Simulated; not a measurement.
System: CuI.

Space group P4/nmm; not relaxed (largest force 0.5 eV/Å); the calculation finds a residual pressure of about −4 GPa at this fixed cell. Spin-orbit coupling, left out here, splits and shifts the levels of such heavy elements, by tenths of an eV up to several eV. The cell comes from a database of computed structures, not from a measurement.

```
Cu I
1.0
     4.09020    0.00000    0.00000
     0.00000    4.09020    0.00000
     0.00000    0.00000    6.55146
Cu I
2 2
Direct
  0.50000 0.50000 0.00000
  0.00000 0.00000 0.00000
  0.50000 0.00000 0.25697
  0.00000 0.50000 0.74303
```

These are results of an electronic-structure code, DFT LDA, scalar-relativistic, plane waves, PAW, not measurements.

**What makes up the frontier states of this crystal?**

It is gapped, with a Kohn–Sham gap of 1.4 eV on the k-point mesh.
The top of the valence band: Cu 3d (50 %) and I 5p (50 %) by Löwdin projection on a minimal orbital set; in space Cu about 55 % and I about 45 %.
The bottom of the conduction band: Cu 4s (55 %), I 5p (30 %) and I 5s (15 %) by Löwdin projection on a minimal orbital set; in space I about 75 % and Cu about 25 %. The two measures disagree here: the projection uses a minimal set of atomic orbitals, while the spatial cells share out diffuse density by volume.

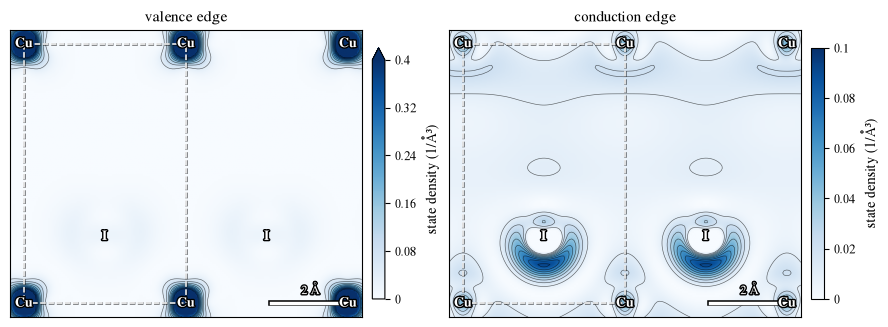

Computed densities of these states (windows −0.6 to 0.0 eV and +1.4 to +2.0 eV about the valence-band maximum) on the (100) plane of the conventional cell.

Core electrons are frozen (PAW), so the fields are smoothed inside the atomic spheres.

The run took 25 s on 1 thread of Arm Neoverse N1, with other jobs on the host, peak memory 0.42 GiB.
